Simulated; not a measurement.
# Single-point calculation, with input and output: LiHg

System: LiHg (Pm-3m, 2 atoms in the cell).
Method: DFT, PBEsol, all-electron LAPW.

The structure derives from an entry of the Crystallography Open Database.

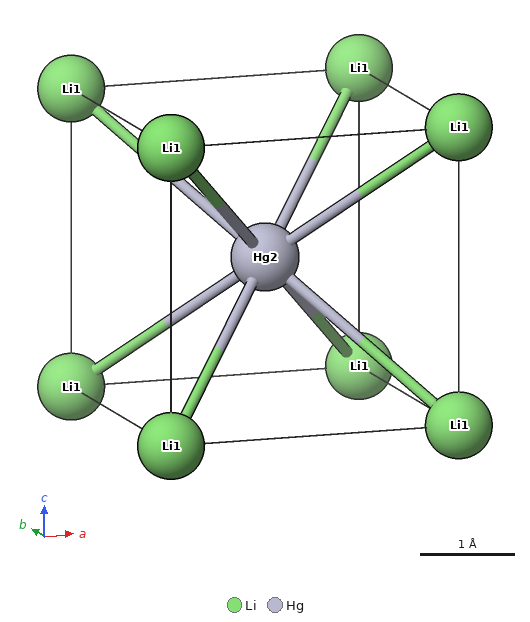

*The input geometry (ball-and-stick view of the cell of the calculation, seen slightly off an axis; atoms are numbered from 1 in the order of the input).*

Near neighbours in the crystal (not all of them lie inside the picture): Li has 8 Hg at 2.82 Å; Hg has 8 Li at 2.82 Å.

Input:
```yaml
crystal:
  lattice:
    - [3.25915465218, 0.0, 0.0]
    - [0.0, 3.25915465218, 0.0]
    - [0.0, 0.0, 3.25915465218]
  atoms:
    - { symbol: Li, position: [0.0, 0.0, 0.0] }
    - { symbol: Hg, position: [0.5, 0.5, 0.5] }
kpoints:
  mp_grid: { grid: [12, 12, 12] }
scf:
  occupation: { method: fermi_dirac, width: 0.1 }
  max_iter: 100
hamiltonian:
  xc: pbesol
  pseudopotentials: { kind: all_electron, lapw: { basis_error: 0.001 } }
output:
  forces: true
  stress: true
  eigenvalues: true
  eigenstates:
    nscf_kmesh: { grid: [16, 16, 16] }
    de_dk: true
    e_range: [-14, 14]
  optics:
    e_range: [0, 30]
    de: 0.2
    sigma: 0.15
    bands: { spectra_wanted_up_to: 30 }
    nscf_kmesh: { grid: [16, 16, 16] }
    drude_damping: 0.03
checkpoint:
  write: ck
  write_wavefunctions: false
```

Machine: 1 thread of Arm Neoverse V1, 112 GiB of memory available, shared host.

Launched with:
```bash
dft run input.yaml --threads 1 --pin off --max-ram 3072MiB --backend cpu --events-out ev --progress --plain --runs-dir out
```

Output:
```
Error: YAML parse error: error: line 12 column 3: unknown field `occupation`, expected one of max_iter, algorithm, n_extra_bands, self_checks, convergence, lower_state_search, omitted_lower_state_checks, lower_solution_reach, mixing, occupations, eigensolver, initial_density, exx
  --> <input>:12:3
   |
10 |   mp_grid: { grid: [12, 12, 12] }
11 | scf:
12 |   occupation: { method: fermi_dirac, width: 0.1 }
   |   ^ unknown field `occupation`, expected one of max_iter, algorithm, n_extra_bands, self_checks, convergence, lower_state_search, omitted_lower_state_checks, lower_solution_reach, mixing, occupations, eigensolver, initial_density, exx
13 |   max_iter: 100
14 | hamiltonian:
   |
```

Outcome:

| quantity | value |
| --- | --- |
| outcome | refused by the program |
| space group (tolerance 0.01 Å) | Pm-3m (221) |

This input holds a deliberate fault: a misspelt key (`scf.occupations`). The program refused the input: “YAML parse error: error: line 12 column 3: unknown field `occupation`, expected one of max_iter, algorithm, n_extra_bands, self_checks, convergence, lower_state_search, omitted_lower_state_checks, lower_solution_reach, mixing, occupations, eigensolver, initial_density, exx --> <input>:12:3 | 10 | mp_grid: { grid: [12, …”

The run behind this (2 atoms in its input) lasted 0.02 s of wall time on one thread of Arm Neoverse V1. The machine was shared, so the time is rough. The program was a development build.
